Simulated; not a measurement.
## Band-structure calculation of CdS₂

System: CdS₂ (Pa-3, 12 atoms in the cell).
Method: DFT, r2SCAN+rVV10, plane waves, PAW, no spin polarisation.

The structure derives from a Materials Project entry. The geometry comes from this level: r2scan-rvv10.

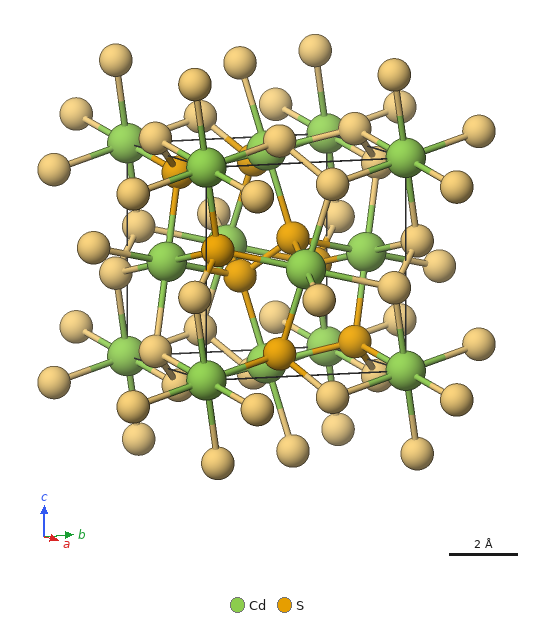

*The input geometry (ball-and-stick view of the cell of the calculation, seen slightly off an axis; neighbours outside the cell are drawn fainter).*

Summary:

```csv
quantity,value
outcome,converged
space group (tolerance 0.01 Å),Pa-3 (205)
electrons treated,128
free energy,−40313.3795 eV
Fermi energy,9.305 eV
gap on the k-point mesh,1.61 eV
pressure,−0.02 GPa
largest force (length of the vector),0.002 eV/Å
hardware,"4 threads of Intel Xeon (Granite Rapids), 32 GiB of memory available, shared host"
wall time,8.6 s (CPU time 31 s)
peak memory,1.6 GiB
```

Input:
```yaml
crystal:
  lattice:
    - [6.3142616306, 0.0, 0.0]
    - [0.0, 6.3142616306, 0.0]
    - [0.0, 0.0, 6.3142616306]
  atoms:
    - { symbol: Cd, position: [0.5, 0.5, 0.0] }
    - { symbol: Cd, position: [0.5, 0.0, 0.5] }
    - { symbol: Cd, position: [0.0, 0.5, 0.5] }
    - { symbol: Cd, position: [0.0, 0.0, 0.0] }
    - { symbol: S, position: [0.0951284562, 0.9048715438, 0.4048715438] }
    - { symbol: S, position: [0.9048715438, 0.4048715438, 0.0951284562] }
    - { symbol: S, position: [0.4048715438, 0.0951284562, 0.9048715438] }
    - { symbol: S, position: [0.5951284562, 0.5951284562, 0.5951284562] }
    - { symbol: S, position: [0.9048715438, 0.0951284562, 0.5951284562] }
    - { symbol: S, position: [0.0951284562, 0.5951284562, 0.9048715438] }
    - { symbol: S, position: [0.5951284562, 0.9048715438, 0.0951284562] }
    - { symbol: S, position: [0.4048715438, 0.4048715438, 0.4048715438] }
kpoints:
  mp_grid: { grid: [4, 4, 4] }
  band_path:
    path:
      - [0.0, 0.0, 0.0]
      - [0.0, 0.5, 0.0]
      - [0.5, 0.5, 0.0]
      - [0.5, 0.5, 0.5]
      - [0.5, 0.0, 0.0]
    npoints: 1
hamiltonian:
  xc: r2scan
  dispersion: rvv10
scf:
  occupations: { method: fermi_dirac, width: 0.03 }
  n_extra_bands: 7
output:
  forces: true
  stress: true
  eigenvalues: true
  write_density: true
  write_potential: true
  elf: true
  volumetric_format: npy
```

Run as:
```bash
dft run input.yaml --threads 4 --pin off --max-ram 4608MiB --backend cpu --events-out ev --progress --plain --runs-dir out
```

Output:
```
scf.n_extra_bands = 7 over 64 filled bands (N_el = 128.0): the run solves 71 bands
Engine: dft, x86_64-unknown-linux-gnu
Pseudopotentials: kind: paw
Pseudopotential: Cd, paw, valence charge 20, recommended cutoff 500 eV (meta_gga), Cd.paw
Pseudopotential: S, paw, valence charge 6, recommended cutoff 500 eV (meta_gga), S.paw
Functional definition: r2SCAN+rVV10
  parameter k0 = 0.174
  parameter k1 = 0.065
  parameter a1 = 4.9479
  exchange = r2scan_x(k0 = k0, k1 = k1, a1 = a1)
  correlation = r2scan_c + rvv10(11.95, 0.0093)
Crystal: 12 atoms, lattice volume = 251.749 Å³
Basis set: ecut = 500 eV, 6403 PW (Γ), exchange–correlation on 216×216×216 points (64 copies of the dense FFT grid, shifted against one another)
Bands: 71, of which v1, the nominal top of the filled ones, is band 64 counted from 1 (63 counted from 0)
Symmetry: 24 space group operations
Space group: Pa-3 (ITA 205), of the structure as read, at distance tolerance 6.3e-5 Å
k-points: 11 of 64
Non-local potential: Cd, projectors of the file, l = 0: 3, l = 1: 2, l = 2: 2, l = 3: 1
Non-local potential: S, projectors of the file, l = 0: 2, l = 1: 2, l = 2: 2
PAW form: soft (Blöchl's): semilocal exchange-correlation on the pseudo side does not see the compensation charge
rVV10 density: all electrons in the spheres
PAW frozen core: Cd, regenerated for the run's functional (the file was generated under x = pbe(κ = 0.804, μ = 0.2195149727645171), c = pbe(β = 0.06672455060314922))
PAW frozen core: S, regenerated for the run's functional (the file was generated under x = pbe(κ = 0.804, μ = 0.2195149727645171), c = pbe(β = 0.06672455060314922))
PAW one-centre angular grid: Cd, 590 points (default); XC on 160 Gauss nodes
PAW one-centre angular grid: S, 302 points (default); XC on 160 Gauss nodes
Initial density: superposition of atomic densities (neutral atoms: chi_scale 0, normalization atom), corrected by the library's trained network
Initial wavefunctions: pseudopotential atomic-orbital guess
Functional: x = r2scan, c = r2scan + rvv10(b = 11.95, C = 0.0093); τ floored in thin density (d = 2e-4 eV/Å³)
SCF iter   1: F=—  HF=-40313.304836 eV  |F-HF|=—  |Δ(HF+E_count)|=         —  Δρ=6.62e-3  dr2=6.33e-2  dr2_τ=1.17e-1  ethr=1.77e-3  ⟨swp⟩=6.7  Hψ=3288  notcnv=0
preconditioner: auto → Resta (q_TF=auto, 2.437 Å⁻¹)  ε∞=6.1  [insulator: Δε(μ)=1.569 eV  Ē_g=10.174 eV  σ=0.030 eV  W_gap=1.00  n_scr=56 (ndim 8)  ℏωp=22.9 eV  f_vac=0.010  D(μ)=0.00/eV (n_scr^D=0)  ε∞_Penn≈6.1]
SCF iter   2: F=—  HF=-40313.375797 eV  |F-HF|=—  |Δ(HF+E_count)|=   7.10e-2  Δρ=3.90e-3  dr2=1.86e-2  dr2_τ=2.00e-3  ethr=4.94e-5  ⟨swp⟩=2.1  Hψ=1294  notcnv=0  defer=30
SCF iter   3: F=—  HF=-40313.378847 eV  |F-HF|=—  |Δ(HF+E_count)|=   3.05e-3  Δρ=6.54e-4  dr2=8.17e-4  dr2_τ=8.96e-5  ethr=1.45e-5  ⟨swp⟩=2.2  Hψ=1139  notcnv=0  defer=30
SCF iter   4: F=—  HF=-40313.379286 eV  |F-HF|=—  |Δ(HF+E_count)|=   4.39e-4  Δρ=1.20e-4  dr2=5.23e-5  dr2_τ=1.24e-6  ethr=6.38e-7  ⟨swp⟩=2.5  Hψ=1526  notcnv=0  defer=30
SCF iter   5: F=—  HF=-40313.379522 eV  |F-HF|=—  |Δ(HF+E_count)|=   2.36e-4  Δρ=4.43e-5  dr2=3.16e-6  dr2_τ=1.73e-7  ethr=4.08e-8  ⟨swp⟩=2.0  Hψ=1191  notcnv=0  defer=30
SCF iter   6: F=—  HF=-40313.379522 eV  |F-HF|=—  |Δ(HF+E_count)|=   4.35e-7  Δρ=9.73e-6  dr2=2.88e-7  dr2_τ=2.18e-8  ethr=2.47e-9  ⟨swp⟩=2.0  Hψ=1191  notcnv=0  defer=30
SCF iter   7: F=-40313.379522 eV  HF=-40313.379522 eV  |F-HF|=9.46e-10  |Δ(HF+E_count)|=   1.67e-8  Δρ=2.19e-6  dr2=1.45e-8  dr2_τ=6.17e-10  ethr=7.81e-11  ⟨swp⟩=12.9  Hψ=5460  notcnv=0
SCF 1 converged in 7 iterations: F = -40313.379522 eV  dr2 = 1.45e-8
  greatest PAW one-centre occupation: 1.002 electrons in one spin orbital (limit 2), on the Cd atom at site 1 (counted from 0), in its partial waves of l = 1
```

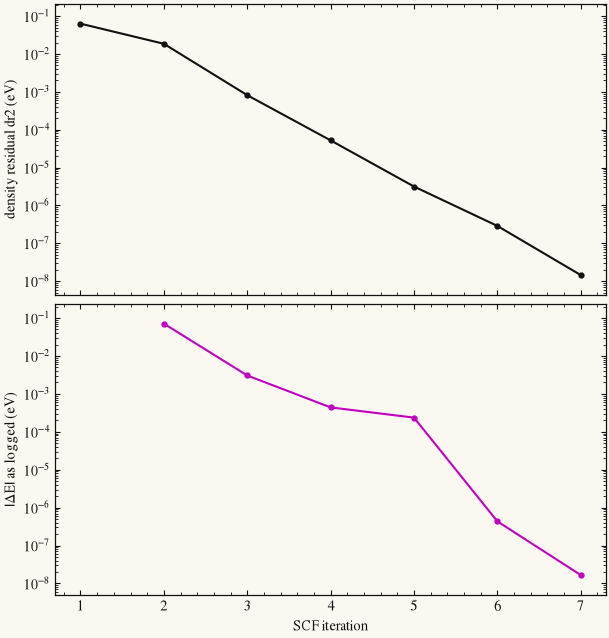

*Convergence of the self-consistent field: density residual dr2 and size of the energy change against the SCF iteration.*

The residual falls at every step.

```
NSCF: frozen V_eff on 5 k-points
SCF converged after 7 iterations
Free energy (F): -40313.379522 eV
Harris-Foulkes:  -40313.379522 eV  (|F-HF|=9.46e-10)
Internal energy: -40313.379522 eV  (E = F + TS)
E sigma→0 (E₀):  -40313.379522 eV
Fermi energy:    9.304689 eV
--- Per-component energies (eV) ---
  E_band       = -2016.929574
  E_kinetic    = 2874.167550
  E_local      = -16126.655419  (includes V_loc(G=0)·N_el)
  E_nonlocal   = 368.896242
  E_hartree    = 7393.764238
  E_xc         = -1393.481735
  E_vxc        = -1733.438246  (∫ρ·V_xc dr)
  E_paw        = -21303.837718  (= ΣΔE_a)
  E_vpaw       = -2291.288988  (= ΣTr[D̂ρ^β])
  E_aug_tail   = 0.000027  (compensation charges beyond the density's cutoff)
  E_vtau       = 103.851065  (kinetic-family band-sum trace: ∫τ·v_τ [+ j·A + Jᵃ·Aᵃ] dr)
  E_ewald      = -12123.095490
  E_core_change = -3.137217  (= ΣΔE_core)
  E_smearing   = -0.000000  (= −TS)
  E_closure    = 0.000000  (closes the sum)
  Σ components = -40313.379522   (vs F -40313.379522, Δ=0.00e0)
--- Forces (eV/Å), atoms counted from 1 ---
  atom   1  Cd     0.00000000    -0.00000000    -0.00000000
  atom   2  Cd     0.00000000    -0.00000000    -0.00000000
  atom   3  Cd     0.00000000    -0.00000000     0.00000000
  atom   4  Cd     0.00000000    -0.00000000    -0.00000000
  atom   5  S     -0.00101304     0.00101304     0.00101304
  atom   6  S      0.00101304     0.00101304    -0.00101304
  atom   7  S      0.00101304    -0.00101304     0.00101304
  atom   8  S     -0.00101304    -0.00101304    -0.00101304
  atom   9  S      0.00101304    -0.00101304    -0.00101304
  atom  10  S     -0.00101304    -0.00101304     0.00101304
  atom  11  S     -0.00101304     0.00101304    -0.00101304
  atom  12  S      0.00101304     0.00101304     0.00101304
  max |Σ_I F_I| component: 3.43e-17 eV/Å
--- Stress (GPa, compression-positive) ---
       -0.022649       0.000000       0.000000
        0.000000      -0.022649       0.000000
        0.000000       0.000000      -0.022649
  P = ⅓ Tr σ = -0.0226 GPa (-0.226 kbar)
--- Band table (eV; the first three rows and the last of 11) ---
  k-point 0: bands = ["-96.4904", "-96.4904", "-96.4904", "-96.4904", "-56.6611", "-56.6611", "-56.6611", "-56.6611", "-56.6611", "-56.6610", "-56.6610", "-56.6610", "-56.6583", "-56.6582", "-56.6582", "-56.6582", "-7.7389", "-7.1601", "-7.1601", "-7.1601", "-3.2692", "-3.2692", "-3.2692", "-2.8816", "-0.3202", "-0.3202", "-0.3202", "-0.2539", "-0.2539", "-0.2348", "-0.2348", "-0.2348", "0.0324", "0.0324", "0.0324", "0.1122", "0.1122", "0.1252", "0.1252", "0.1252", "0.1353", "0.1844", "0.1844", "0.1844", "2.4963", "3.2124", "3.2124", "3.2124", "3.4451", "3.4451", "3.4451", "3.8412", "3.8412", "4.6485", "4.6485", "4.6485", "4.8251", "4.8251", "4.8251", "7.9967", "7.9967", "7.9967", "8.5173", "8.5173", "10.6668", "10.7980", "11.3128", "11.3128", "11.3128", "13.3095", "13.3095"]
  k-point 1: bands = ["-96.4904", "-96.4904", "-96.4904", "-96.4904", "-56.6611", "-56.6611", "-56.6611", "-56.6611", "-56.6611", "-56.6611", "-56.6610", "-56.6610", "-56.6583", "-56.6582", "-56.6582", "-56.6582", "-7.6489", "-7.2357", "-7.1407", "-7.1405", "-3.3491", "-3.3262", "-3.2967", "-3.0405", "-0.2964", "-0.2622", "-0.2592", "-0.2484", "-0.1803", "-0.1581", "-0.1501", "-0.1418", "0.0122", "0.0331", "0.0350", "0.0893", "0.1015", "0.1036", "0.1038", "0.1252", "0.1261", "0.1324", "0.1583", "0.1602", "2.3126", "2.5818", "2.8395", "3.2007", "3.4132", "3.4821", "3.9124", "4.1459", "4.1622", "4.3178", "4.7040", "4.8630", "5.0693", "5.4870", "5.6497", "7.6726", "7.7172", "7.7396", "8.0889", "8.4558", "10.3167", "10.7975", "11.0517", "11.0763", "11.8289", "12.5403", "12.9253"]
  k-point 2: bands = ["-96.4904", "-96.4904", "-96.4904", "-96.4904", "-56.6611", "-56.6611", "-56.6611", "-56.6611", "-56.6611", "-56.6611", "-56.6611", "-56.6611", "-56.6583", "-56.6583", "-56.6582", "-56.6582", "-7.4354", "-7.4354", "-7.1207", "-7.1207", "-3.4014", "-3.4014", "-3.2564", "-3.2564", "-0.2580", "-0.2580", "-0.2448", "-0.2448", "-0.0515", "-0.0515", "-0.0441", "-0.0441", "0.0387", "0.0387", "0.0401", "0.0401", "0.0650", "0.0650", "0.0699", "0.0699", "0.1263", "0.1263", "0.1276", "0.1276", "2.2456", "2.2456", "2.8186", "2.8186", "3.5206", "3.5206", "4.0037", "4.0037", "4.3466", "4.3466", "5.1732", "5.1732", "6.0073", "6.0073", "6.6836", "6.6836", "6.9516", "6.9516", "8.2835", "8.2835", "10.5336", "10.5336", "10.7864", "10.7864", "12.2838", "12.2838", "12.3252"]
  k-point 10: bands = ["-96.4904", "-96.4904", "-96.4904", "-96.4904", "-56.6611", "-56.6611", "-56.6611", "-56.6611", "-56.6610", "-56.6610", "-56.6610", "-56.6610", "-56.6582", "-56.6582", "-56.6582", "-56.6582", "-7.1985", "-7.1985", "-7.1985", "-7.1985", "-3.6434", "-3.6434", "-3.6434", "-3.6434", "-0.3452", "-0.3452", "-0.3452", "-0.3452", "-0.1721", "-0.1721", "-0.1721", "-0.1721", "0.0584", "0.0584", "0.0584", "0.0584", "0.1081", "0.1081", "0.1081", "0.1081", "0.3476", "0.3476", "0.3476", "0.3476", "3.0717", "3.0717", "3.0717", "3.0717", "3.4384", "3.4384", "3.4384", "3.4384", "5.8022", "5.8022", "5.8022", "5.8022", "6.4135", "6.4135", "6.4135", "6.4135", "6.4654", "6.4654", "6.4654", "6.4654", "11.2515", "11.2515", "11.2515", "11.2515", "11.6861", "11.6861", "11.6861"]
```

File v_z.tsv:
```
# z_ang	v_es[eV]	v_tot[eV]
# format = dft-planar-average/11
# xc	r2scan
# density_cutoff_ev	2500
# datasets	Cd=:simpson_from_first_knot:soft:shift=0	S=:simpson_from_first_knot:soft:shift=0
# lattice	6.314261631	0.000000000	0.000000000
# lattice	0.000000000	6.314261631	0.000000000
# lattice	0.000000000	0.000000000	6.314261631
# sites	12
# site	48	3.157130815	3.157130815	0.000000000
# site	48	3.157130815	0.000000000	3.157130815
# site	48	0.000000000	3.157130815	3.157130815
# site	48	0.000000000	0.000000000	0.000000000
# site	16	0.600665961	5.713595670	2.556464854
# site	16	5.713595670	2.556464854	0.600665961
# site	16	2.556464854	0.600665961	5.713595670
# site	16	3.757796776	3.757796776	3.757796776
# site	16	5.713595670	0.600665961	3.757796776
# site	16	0.600665961	3.757796776	5.713595670
# site	16	3.757796776	5.713595670	0.600665961
# site	16	2.556464854	2.556464854	2.556464854
0.000000	1.279562e0	-1.217341e1
0.116931	1.381241e0	-1.197366e1
0.233862	1.663666e0	-1.140668e1
0.350792	2.082601e0	-1.058418e1
0.467723	2.629563e0	-9.518114e0
0.584654	3.310745e0	-8.170833e0
0.701585	4.129335e0	-6.624485e0
0.818515	5.087807e0	-4.953552e0
0.935446	6.170455e0	-3.304607e0
1.052377	7.336606e0	-1.703800e0
1.169308	8.516254e0	-1.444386e-1
1.286238	9.596819e0	1.230781e0
1.403169	1.040355e1	2.263592e0
1.520100	1.080998e1	2.738493e0
1.637031	1.080998e1	2.738493e0
1.753962	1.040355e1	2.263592e0
1.870892	9.596819e0	1.230781e0
1.987823	8.516254e0	-1.444386e-1
2.104754	7.336606e0	-1.703800e0
2.221685	6.170455e0	-3.304607e0
2.338615	5.087807e0	-4.953552e0
2.455546	4.129335e0	-6.624485e0
2.572477	3.310745e0	-8.170833e0
2.689408	2.629563e0	-9.518114e0
2.806339	2.082601e0	-1.058418e1
2.923269	1.663666e0	-1.140668e1
3.040200	1.381241e0	-1.197366e1
3.157131	1.279562e0	-1.217341e1
3.274062	1.381241e0	-1.197366e1
3.390992	1.663666e0	-1.140668e1
3.507923	2.082601e0	-1.058418e1
3.624854	2.629563e0	-9.518114e0
3.741785	3.310745e0	-8.170833e0
3.858715	4.129335e0	-6.624485e0
3.975646	5.087807e0	-4.953552e0
4.092577	6.170455e0	-3.304607e0
4.209508	7.336606e0	-1.703800e0
4.326439	8.516254e0	-1.444386e-1
4.443369	9.596819e0	1.230781e0
4.560300	1.040355e1	2.263592e0
4.677231	1.080998e1	2.738493e0
4.794162	1.080998e1	2.738493e0
4.911092	1.040355e1	2.263592e0
5.028023	9.596819e0	1.230781e0
5.144954	8.516254e0	-1.444386e-1
5.261885	7.336606e0	-1.703800e0
5.378815	6.170455e0	-3.304607e0
5.495746	5.087807e0	-4.953552e0
5.612677	4.129335e0	-6.624485e0
5.729608	3.310745e0	-8.170833e0
5.846539	2.629563e0	-9.518114e0
5.963469	2.082601e0	-1.058418e1
6.080400	1.663666e0	-1.140668e1
6.197331	1.381241e0	-1.197366e1
```

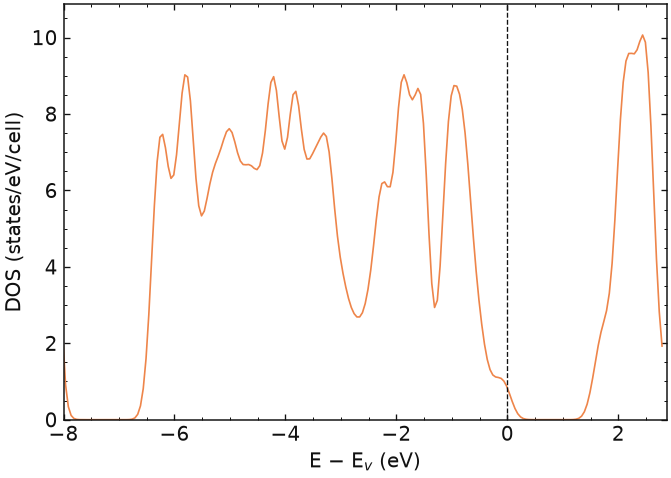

*Density of states (the curve is built from the levels of the k mesh with Gaussians 0.3 eV wide, which also blur the band edges), with energies from the valence-band top.*

There is a gap of 1.61 eV on the k-point mesh. The curves stop near 2.0 eV above the Fermi level, where the computed bands end. Small ripples come from the finite k-point mesh.

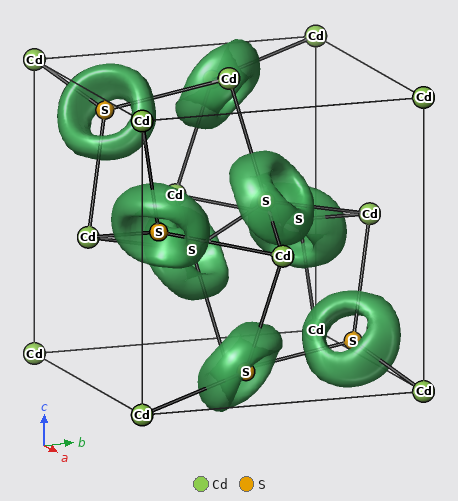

*Isosurface of the electron localisation function at 0.85 (green), seen slightly off an axis. Only the valence region is drawn (cores and ρ < 0.01 e/Å³ removed). Sticks mark near contacts. The outline is the cell set on symmetry axes.*

Cd–S (2.69 Å): the ELF peaks at about 0.95 in the valence shell of S, 0.8 Å from its nucleus, and drops to about 0.10 between the two atoms. In a PAW calculation such maps are meaningful between the atoms, not at the nuclei.

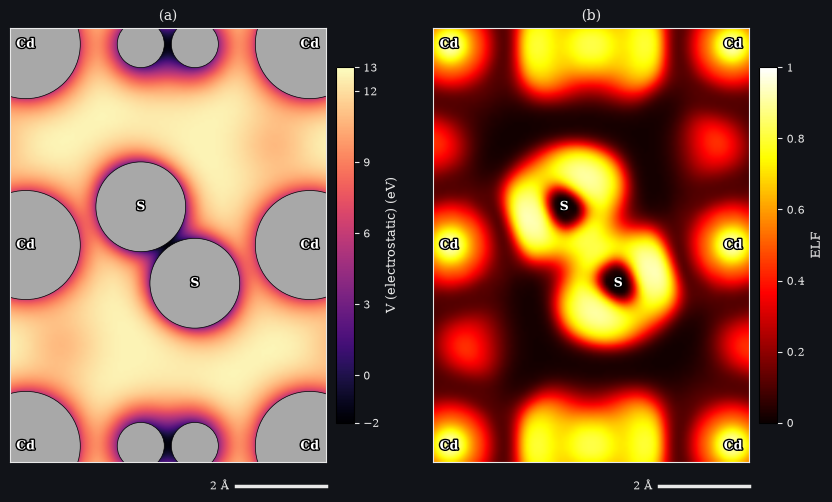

*(a) electrostatic potential (local pseudopotential plus Hartree) felt by an electron; (b) ELF on the (110) plane of the conventional cell. Grey discs, where drawn, cover atomic cores.*

The section cuts through Cd and S sites. Cd–S (2.69 Å): the ELF peaks at about 0.95 in the valence shell of S, 0.8 Å from its nucleus, and drops to about 0.10 between the two atoms. The strong features right at Cd lie inside the PAW spheres (semicore, d or f shells) and say nothing about bonding. Outside the cores the potential energy rises away from the atoms and is highest about 2.1 Å from the nearest atoms; outside the discs it spans about 14 eV, and its zero is arbitrary.
